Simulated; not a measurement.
Input structure:

```
Na Ni O
1.0
     3.03052    0.00000    0.00000
    -1.51526    2.62451    0.00000
     0.00000    0.00000   15.91436
Na Ni O
3 3 6
Direct
  0.66667 0.33333 0.83333
  0.33333 0.66667 0.16667
  0.00000 0.00000 0.50000
  0.00000 0.00000 0.00000
  0.66667 0.33333 0.33333
  0.33333 0.66667 0.66667
  0.33333 0.66667 0.93409
  0.00000 0.00000 0.73258
  0.00000 0.00000 0.26742
  0.66667 0.33333 0.06591
  0.66667 0.33333 0.60076
  0.33333 0.66667 0.39924
```

**Before looking at a picture, describe the arrangement of atoms.**

Chemical formula NaNiO2. It belongs to space group R-3m (No. 166) and has a rhombohedral (trigonal R) lattice. Its structure type: α-NaFeO₂ type. The cell has 12 atoms, namely 3 Na, 3 Ni, 6 O. The coordination shell of Na holds six O in a distorted octahedral arrangement at 2.37 Å. Ni sits among six O in a distorted octahedral arrangement at 2.04 Å. O bonds to three Na and three Ni in a distorted octahedral arrangement (2.37 Å to Na, 2.04 Å to Ni). With all bonds counted the structure is a three-dimensional framework. Leaving out the bonds to Na, what remains is NiO2 layers parallel to (001).

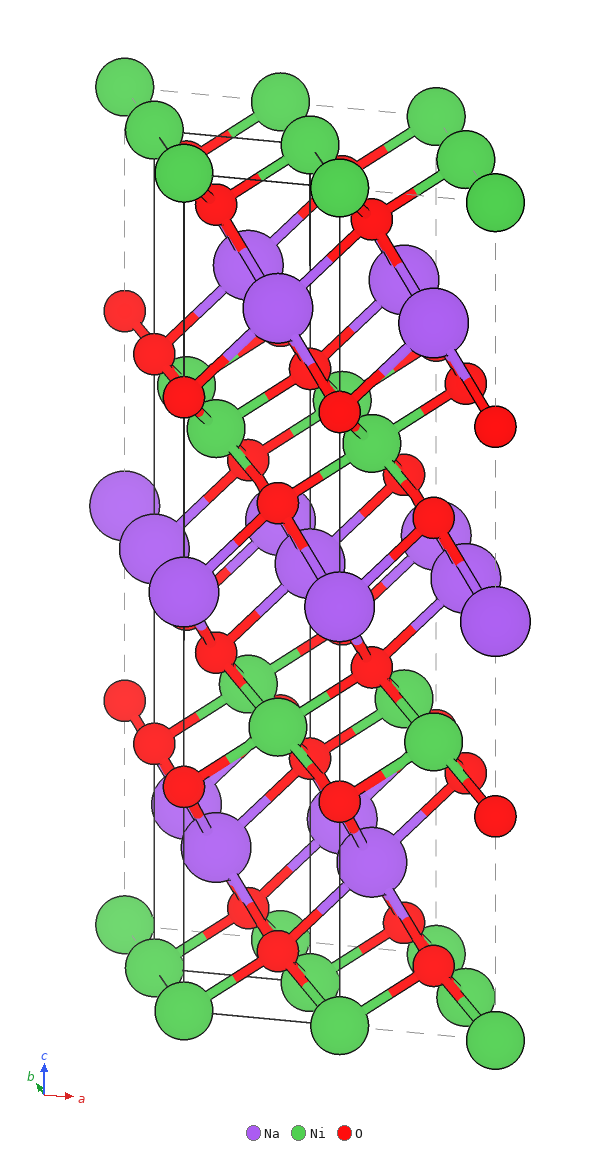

This ball-and-stick model is shown slightly off an axis. The solid frame is a single conventional unit cell within a 2×2×1 block.

Provenance: a structure listed in the Materials Project. The geometry comes from a coarse first relaxation with the program, DFT PBE+U, scalar-relativistic, plane waves, PAW.

Timing: the PBE+U cell relaxation behind this (4 atoms in its input) needed 43 s on one thread of Arm Neoverse V1, with a peak memory of 0.39 GiB. Launch command: `dft run input.yaml --threads 1 --pin off --max-ram 2560MiB --backend cpu --events-out ev --progress --plain --runs-dir out`. The host was shared with other jobs. The program was a development build.
